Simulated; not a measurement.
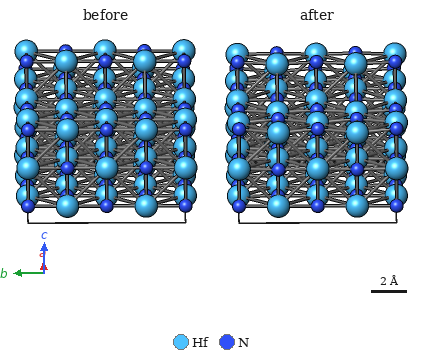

The structure of a slab of composition HfN (cut from the Fm-3m phase) before (left) and after (right) a constrained relaxation, at one scale.

The picture is a ball-and-stick view of the 1 × 2 repeat of the cell, outlined in the plane, without the vacuum (origin shifted), seen from a free direction.

Case: stripe over 1 of 3 cells, two steps. 12 atoms are held fixed.

Computed with an electronic-structure code, DFT PBEsol, scalar-relativistic, plane waves, PAW.

Input file:
```yaml
crystal:
  lattice:
    - [13.5052255889, 0.0, 0.0]
    - [0.0, 4.501741863, 0.0]
    - [0.0, 0.0, 18.7526127945]
  atoms:
    - { symbol: Hf, position: [0.0, 0.0, 0.0799888536] }
    - { symbol: "N", position: [0.1666666667, 0.0, 0.0799888536] }
    - { symbol: Hf, position: [0.0, 0.5, 0.2000185773] }
    - { symbol: "N", position: [0.1666666667, 0.5, 0.2000185773] }
    - { symbol: Hf, position: [0.1666666667, 0.0, 0.2000185773] }
    - { symbol: "N", position: [0.0, 0.0, 0.2000185773] }
    - { symbol: Hf, position: [0.1666666667, 0.5, 0.0799888536] }
    - { symbol: "N", position: [0.0, 0.5, 0.0799888536] }
    - { symbol: Hf, position: [0.3333333333, 0.0, 0.0799888536] }
    - { symbol: "N", position: [0.5, 0.0, 0.0799888536] }
    - { symbol: Hf, position: [0.3333333333, 0.5, 0.2000185773] }
    - { symbol: "N", position: [0.5, 0.5, 0.2000185773] }
    - { symbol: Hf, position: [0.5, 0.0, 0.2000185773] }
    - { symbol: "N", position: [0.3333333333, 0.0, 0.2000185773] }
    - { symbol: Hf, position: [0.5, 0.5, 0.0799888536] }
    - { symbol: "N", position: [0.3333333333, 0.5, 0.0799888536] }
    - { symbol: Hf, position: [0.6666666667, 0.0, 0.0799888536] }
    - { symbol: "N", position: [0.8333333333, 0.0, 0.0799888536] }
    - { symbol: Hf, position: [0.6666666667, 0.5, 0.2000185773] }
    - { symbol: "N", position: [0.8333333333, 0.5, 0.2000185773] }
    - { symbol: Hf, position: [0.8333333333, 0.0, 0.2000185773] }
    - { symbol: "N", position: [0.6666666667, 0.0, 0.2000185773] }
    - { symbol: Hf, position: [0.8333333333, 0.5, 0.0799888536] }
    - { symbol: "N", position: [0.6666666667, 0.5, 0.0799888536] }
    - { symbol: Hf, position: [0.0, 0.0, 0.3200483009] }
    - { symbol: "N", position: [0.1666666667, 0.0, 0.3200483009] }
    - { symbol: Hf, position: [0.1666666667, 0.5, 0.3200483009] }
    - { symbol: "N", position: [0.0, 0.5, 0.3200483009] }
    - { symbol: Hf, position: [0.3333333333, 0.0, 0.3200483009] }
    - { symbol: "N", position: [0.5, 0.0, 0.3200483009] }
    - { symbol: Hf, position: [0.5, 0.5, 0.3200483009] }
    - { symbol: "N", position: [0.3333333333, 0.5, 0.3200483009] }
    - { symbol: Hf, position: [0.6666666667, 0.0, 0.3200483009] }
    - { symbol: "N", position: [0.8333333333, 0.0, 0.3200483009] }
    - { symbol: Hf, position: [0.8333333333, 0.5, 0.3200483009] }
    - { symbol: "N", position: [0.6666666667, 0.5, 0.3200483009] }
    - { symbol: Hf, position: [0.0, 0.5, 0.4400780246] }
    - { symbol: "N", position: [0.1666666667, 0.5, 0.4400780246] }
    - { symbol: Hf, position: [0.1666666667, 0.0, 0.4400780246] }
    - { symbol: "N", position: [0.0, 0.0, 0.4400780246] }
basis:
  ecutwfc: 420
kpoints:
  mp_grid: { grid: [3, 8, 1] }
hamiltonian:
  xc: pbesol
scf:
  occupations: { method: gaussian, width: 0.1 }
output:
  forces: true
  eigenvalues: true
  populations: true
relax:
  adjacent_minimum: "off"
  f_tol: 0.02
  max_steps: 45
  constraints: [{ sites: [0, 1, 6, 7, 8, 9, 14, 15, 16, 17, 22, 23] }]
efield:
  axis: 3
  dipole_correction: true
  ramp_width: 0.04
```

Launched with:
```bash
dft run input.yaml --threads 4 --pin off --max-ram 11264MiB --backend cpu --events-out ev --progress --plain --runs-dir out
```

Summarise the run.

The largest moves, 0.19 Å, are those of Hf37 and Hf39. Hf37 goes at 19° to the normal (−c side). Largest moves by element: Hf 0.19 Å, N 0.17 Å. The lattice vectors keep their values. Some distances before and after: Hf37–N38 2.251 → 2.048 Å, Hf25–Hf27 3.183 → 3.386 Å, N26–Hf39 2.251 → 2.059 Å, Hf25–N26 2.251 → 2.395 Å. Among the angles between lasting bonds that change: Hf33–N36–Hf33 180.0° → 168.9°, Hf31–N36–Hf35 180.0° → 169.7°, Hf3–N6–Hf3 180.0° → 171.1°. The energy falls by 1.479 eV per cell of the calculation in 5 accepted moves (6 points after the start). Largest force component left free by the constraints: 1.6 eV/Å at the start, 0.019 eV/Å at the end. 1 step only repeated the SCF at the same geometry.

The PBEsol relaxation behind this (40 atoms in its input) took 11 min (wall time) on 4 threads of Intel Xeon 6975P-C (Granite Rapids), with a peak memory of 7.9 GiB. The host was shared with other jobs. The program was a development build.
